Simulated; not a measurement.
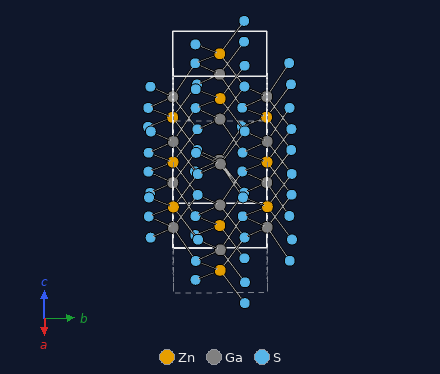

ZnGa2S4 (space group I-42m, No. 121). Coordinates: the end point of a relaxation with the program, DFT r2SCAN, scalar-relativistic, plane waves, PAW.

Bonds are taken as Ga–S below 2.6 Å and S–Zn below 2.6 Å; no other contact counts. Atoms with one bond or none are removed and atoms with two bonds are replaced by edges, until no such atom is left.

Question: What kind of net remains, and which atoms are its nodes?

Answer: A trinodal (3,4,4)-connected, three-periodic net: S is a 3-connected node; Zn is a 4-connected node; Ga is a 4-connected node, in the ratio 4:1:2.

Question: Is the net interpenetrated?

Answer: It is a single net, without interpenetration.

Question: How many nodes does the smallest cycle have?

Answer: Six.

Timing: the r2SCAN cell relaxation behind this (7 atoms in its input) took 1.7 min of wall time on 2 threads of AMD EPYC 7R43 (Zen 3). The host was shared, and the program was a development build.
